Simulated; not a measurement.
# Single-point calculation, with input and output: GaAs (part 1 of 2)

System: GaAs (slab, 16 atoms in the cell).
Method: DFT PBE+D3(BJ), scalar-relativistic, plane waves, PAW, no spin polarisation.

The structure derives from an entry of the Crystallography Open Database. It belongs to a series of runs on one base structure; here: the slab at its places in the relaxed adsorbed structure. Figures and captions count atoms from 1; the log counts them from 0 in places.

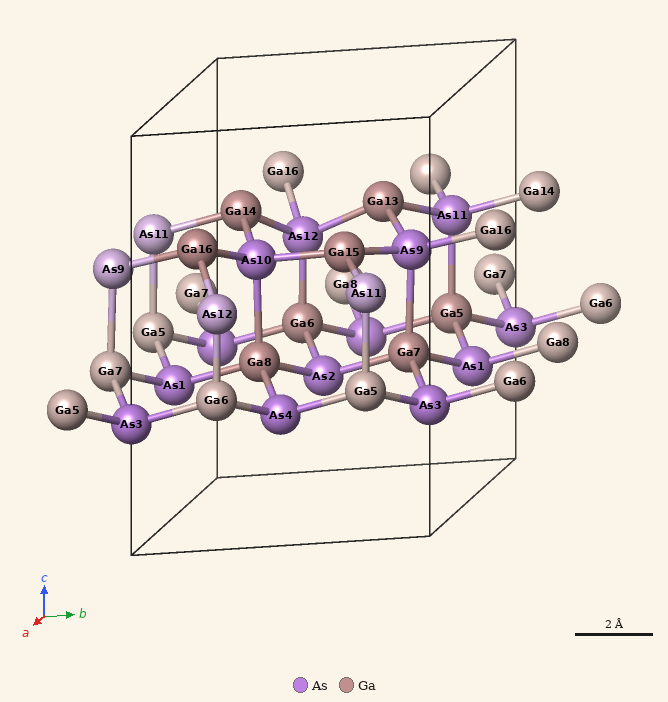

**Figure 1.** The input geometry (ball-and-stick view of the cell of the calculation, with the vacuum cut short, seen slightly off an axis; neighbours outside the cell are drawn fainter; atoms are numbered from 1 in the order of the input).

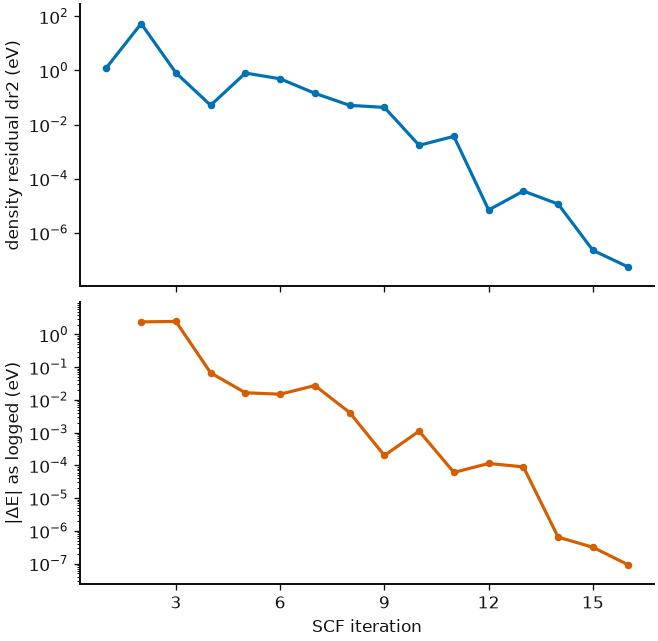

**Figure 2.** Convergence of the self-consistent field: density residual dr2 and size of the energy change against the SCF iteration. The residual falls unevenly and jumps up by a factor of two or more 4 times on the way down.

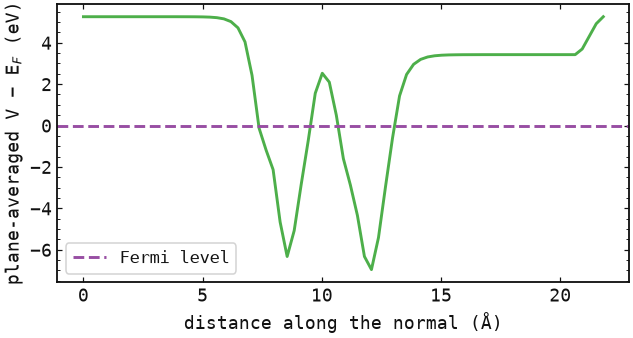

**Figure 3.** Plane average of the electrostatic potential energy of an electron across the cell, from the Fermi level. The vacuum level lies 3.42 eV above the Fermi level on the upper side and 5.26 eV on the lower.

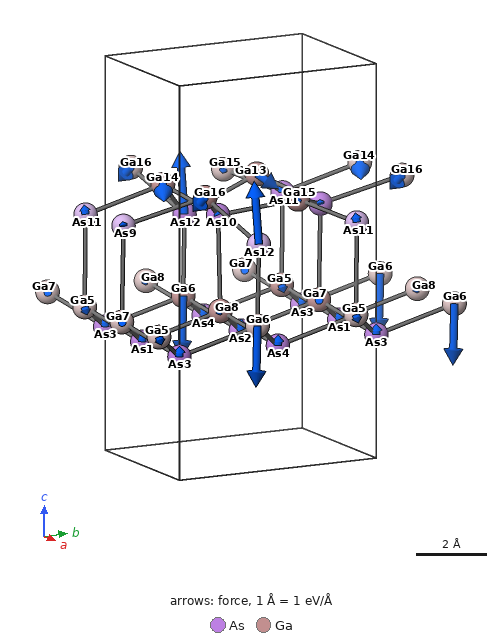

**Figure 4.** Forces on the atoms as blue arrows (ball-and-stick view of the cell of the calculation, with the vacuum cut short, seen slightly off an axis; neighbours outside the cell are drawn fainter; atoms are numbered from 1 in the order of the input). The largest act on As12 (1.84 eV/Å); Ga6 (1.80 eV/Å); Ga13, Ga14 (0.78 eV/Å); Ga16 (0.69 eV/Å). The geometry is not a stationary point of this energy.

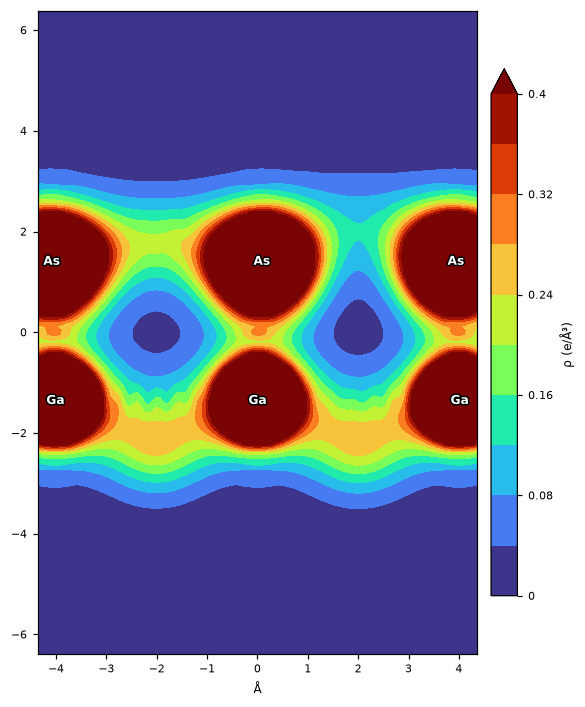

**Figure 5.** Valence electron density on the (100) plane of the calculation cell, a cut from vacuum to vacuum. The section cuts through Ga and As sites. The density dies away to nearly zero in the vacuum. Core electrons are frozen (PAW), so the fields are smoothed inside the atomic spheres.

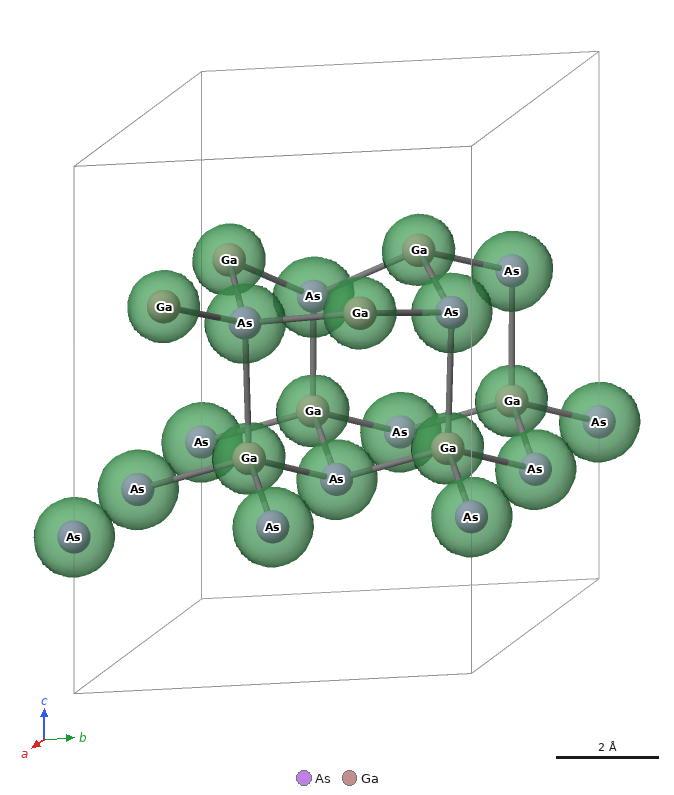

**Figure 6.** Isosurface of the valence electron density at 1 e/Å³ (green), seen slightly off an axis. Sticks mark near contacts. At this value the density breaks into separate islands; it holds about 70 % of the electrons treated as valence (semicore included). It is pinched off along the Ga–As (2.35 Å), Ga–As (2.41 Å), Ga–As (2.46 Å) and Ga–As (2.66 Å) contacts. On the grid the lowest density along these lines, outside the cores, is 0.46 e/Å³ (Ga–As, 2.35 Å), 0.52 e/Å³ (Ga–As, 2.41 Å), 0.47 e/Å³ (Ga–As, 2.46 Å) and 0.27 e/Å³ (Ga–As, 2.66 Å).

The input that produced these results follows, with the program's output.

The input:
```yaml
crystal:
  lattice:
    - [8.0267120191, 0.0, 0.0]
    - [-4.0133560095, 6.9513365174, 0.0]
    - [0.0, 0.0, 22.0961143248]
  atoms:
    - { symbol: As, position: [0.5, 0.0, 0.3620546076] }
    - { symbol: As, position: [0.5, 0.5, 0.3620546076] }
    - { symbol: As, position: [0.0, 0.0, 0.3620546076] }
    - { symbol: As, position: [0.0, 0.5, 0.3620546076] }
    - { symbol: Ga, position: [0.1666666667, 0.8333333333, 0.3991300342] }
    - { symbol: Ga, position: [0.1666666667, 0.3333333333, 0.3991300342] }
    - { symbol: Ga, position: [0.6666666667, 0.8333333333, 0.3991300342] }
    - { symbol: Ga, position: [0.6666666667, 0.3333333333, 0.3991300342] }
    - { symbol: As, position: [0.6649985285, 0.8424508289, 0.5242429228] }
    - { symbol: As, position: [0.6649977514, 0.3225523429, 0.5242424107] }
    - { symbol: As, position: [0.1718097585, 0.835908967, 0.5196117084] }
    - { symbol: As, position: [0.1745927796, 0.3372977741, 0.5055695407] }
    - { symbol: Ga, position: [0.3209900135, 0.6488929016, 0.5551208415] }
    - { symbol: Ga, position: [0.3209919506, 0.1721046099, 0.5551222802] }
    - { symbol: Ga, position: [0.8303762917, 0.6651903128, 0.541422225] }
    - { symbol: Ga, position: [0.8637698099, 0.1818880385, 0.5593866018] }
basis:
  ecutwfc: 420
kpoints:
  mp_grid: { grid: [2, 2, 1] }
hamiltonian:
  xc: pbe
  dispersion: d3bj
scf:
  occupations: { method: gaussian, width: 0.05 }
output:
  forces: true
  eigenvalues: true
  write_density: true
  volumetric_format: npy
efield:
  axis: 3
  dipole_correction: true
  ramp_width: 0.04
```

Launched with:
```bash
dft run input.yaml --threads 4 --pin off --max-ram 10240MiB --backend cpu --events-out ev --progress --plain --runs-dir out
```

What the program printed:
```
Warning: the atoms were moved onto the symmetric positions of the space group found under crystal.symmetry.tolerance 1.0e-5 (fractional; no operation is sought that the atoms, as they stand in a round, miss by more than twice it, and no atom is moved by as much as it), and the run uses the moved positions. Before a round's move an operation carried an atom to 4.57e-5 Å from where it should land, the largest such distance. Atom 10 (counting from 0) moved farthest, by 3.28e-5 Å; the longest move in fractions of the cell, of whichever atom, is 0.40 of the tolerance, in 1 round. To run the atoms as typed, lower crystal.symmetry.tolerance until the operations that they miss are no longer found, or set crystal.symmetry.detect: false (a key that needs symmetry detection or time reversal refuses this as the deck is read). The positions used, in the order of the run's atom list: position: [0.5, -2.2551405187698492e-17, 0.3620546076]; position: [0.5, 0.49999999999999994, 0.3620546076]; position: [0.0, -2.2551405187698492e-17, 0.3620546076]; position: [0.0, 0.49999999999999994, 0.3620546076]; position: [0.1666666667, 0.8333333333499999, 0.3991300342]; position: [0.1666666667, 0.33333333335, 0.3991300342]; position: [0.6666666667, 0.8333333333499999, 0.3991300342]; position: [0.6666666667, 0.3333333333499999, 0.3991300342]; position: [0.66499813995, 0.8424481186999999, 0.52424266675]; position: [0.66499813995, 0.32255002125, 0.52424266675]; position: [0.1718097585, 0.8359048792499999, 0.5196117084]; position: [0.1745927796, 0.3372963898, 0.5055695407]; position: [0.32099098205, 0.64889012115, 0.55512156085]; position: [0.32099098205, 0.17210086089999999, 0.55512156085]; position: [0.8303762917, 0.66518814585, 0.541422225]; position: [0.8637698099, 0.1818849049499999, 0.5593866018]; The lattice was moved too: crystal.lattice keeps the space group found at crystal.symmetry.tolerance 1.0e-5 only nearly: the operation that it misses by the most changes a squared length by the fraction 6.57e-12. The run uses the lattice that is a stretch of the typed one, with no rotation, onto the one that keeps every operation to a double's rounding (on a very oblique basis the stretch itself rounds by more); the deck's lattice vector that moved farthest moved by 1.32e-11 Å. To run the lattice as typed, set crystal.symmetry.detect: false, as for the atoms. crystal.lattice made exact, in Å and degrees: [[8.026712019111423, -6.595788632526184e-12, 0.0], [-4.0133560095114245, 6.951336517393404, 0.0], [0.0, 0.0, 22.0961143248]]. Pasted over the deck's crystal.lattice, beside positions in fractional coordinates, it runs the same cell (given as lengths and angles, that cell in the form's own orientation, a rigid turn of the misfit's size from the one run here, for which a checkpoint.post_process_only pass over this run's state can be refused: where this run relaxes nothing, give such a pass this deck's own crystal.lattice, as typed; behind a relaxation, as crystal.lattice, the state's own cell, identity.cell in its checkpoint.json), and a matrix so pasted ends this notice, except on a very skew basis of the lattice, where the rounding of the pasted numbers themselves can read as a misfit: the cell is then moved again, and that move is told again. The lattice as run is in this notice's lattice.as_run_ang field (Run.prep()["deck_notices"] in Python, the deck_notice line of an events file, deck_notices of dft run --dry-run=json, or deck_notices in record.json in the deck's checkpoint.write directory).
Engine: dft, x86_64-unknown-linux-gnu
Pseudopotentials: kind: paw
Pseudopotential: As, paw, valence charge 15, recommended cutoff 420 eV (normal), As.paw
Pseudopotential: Ga, paw, valence charge 13, recommended cutoff 420 eV (normal), Ga.paw
Functional definition: PBE
  parameter kappa = 0.804
  parameter beta = 0.06672455060314922
  exchange = pbe_x(kappa = kappa, mu = beta*pi^2/3)
  correlation = pbe_c(beta = beta)
Crystal: 16 atoms, lattice volume = 1232.883 Å³
Basis set: ecut = 420 eV, 24175 PW (Γ), exchange–correlation on 108×108×300 points (8 copies of the dense FFT grid, shifted against one another)
Bands: 135, of which v1, the nominal top of the filled ones, is band 112 counted from 1 (111 counted from 0)
Symmetry: 2 space group operations
Space group: Cm (ITA 8), of the structure as read, at distance tolerance 1.1e-4 Å
k-points: 3 of 4
Non-local potential: As, projectors of the file, l = 0: 2, l = 1: 2, l = 2: 3, l = 3: 1
Non-local potential: Ga, projectors of the file, l = 0: 2, l = 1: 2, l = 2: 3, l = 3: 1
PAW form: soft (Blöchl's): semilocal exchange-correlation on the pseudo side does not see the compensation charge
PAW one-centre angular grid: As, 590 points (default); XC on 64 Gauss nodes
PAW one-centre angular grid: Ga, 590 points (default); XC on 64 Gauss nodes
Initial density: superposition of atomic densities (neutral atoms: chi_scale 0, normalization atom), corrected by the library's trained network
Initial wavefunctions: pseudopotential atomic-orbital guess
Functional: x = pbe(κ = 0.804, μ = 0.2195149727645171), c = pbe(β = 0.06672455060314922)
```

The PBE+D3(BJ) single point behind this (16 atoms in its input) needed 15 s on 4 threads of Intel Xeon Platinum 8175M (Skylake/Cascade Lake), with a peak memory of 2.7 GiB. The host was shared with other jobs. The program was a development build.
